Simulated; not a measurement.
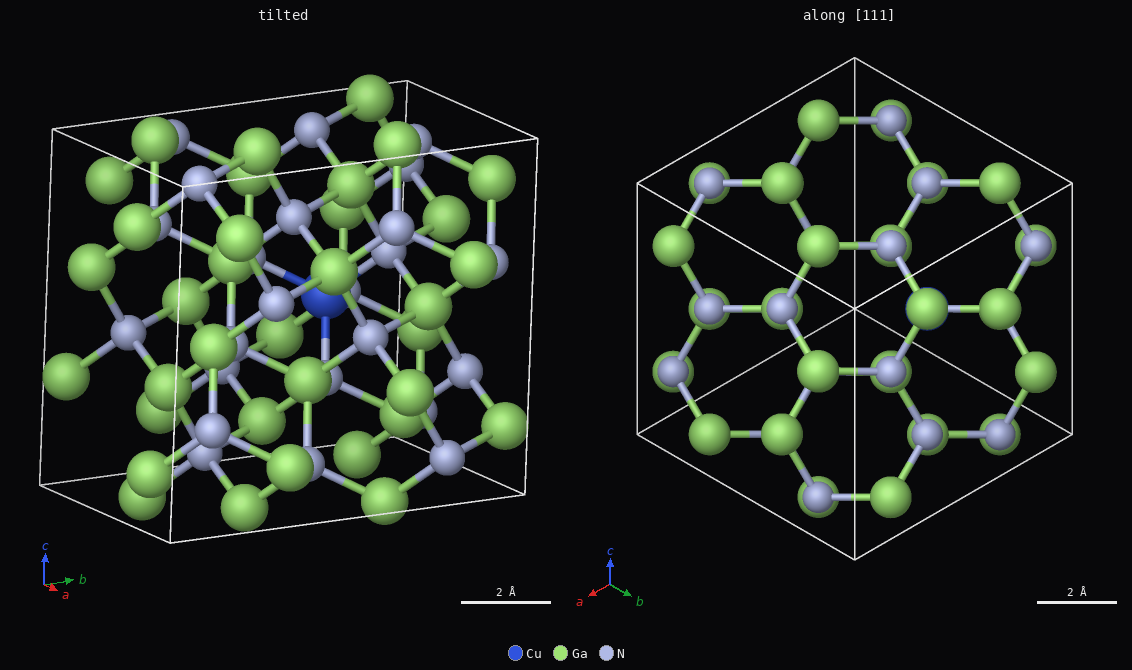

This ball-and-stick model is shown slightly off an axis and along [111]. Atoms at the boundary of the simulation cell (the box) are drawn once for each face, edge or corner they touch. Cell: a = 8.302 Å, b = 8.302 Å, c = 8.302 Å, α = 84.36°, β = 84.36°, γ = 84.36°.

In words:

The solid is Ga$_{23}$CuN$_{24}$. The symmetry is that of R3 (No. 146), on a rhombohedral (trigonal R) lattice. Content of the cell: 23 Ga, 1 Cu, 24 N (Z = 1). The Cu atoms are each bonded to four N in a tetrahedral arrangement at about 2.0 Å. Each Ga has four N in a tetrahedral arrangement at about 2.0 Å. Taking every contact within bonding distance, one finds N 4. The bonds build a three-dimensional framework.

It goes back to a structure listed in the Materials Project, repeated into a supercell with a point defect put in. The atoms were relaxed in a fixed cell with DFT PBE, scalar-relativistic, plane waves, PAW.

Timing: a run of the PBE relaxation behind this (48 atoms in its input) took 2.4 min on 4 threads of Arm Neoverse V1, with a peak memory of 3.1 GiB. The host was shared, so the time is rough. The program was a development build.
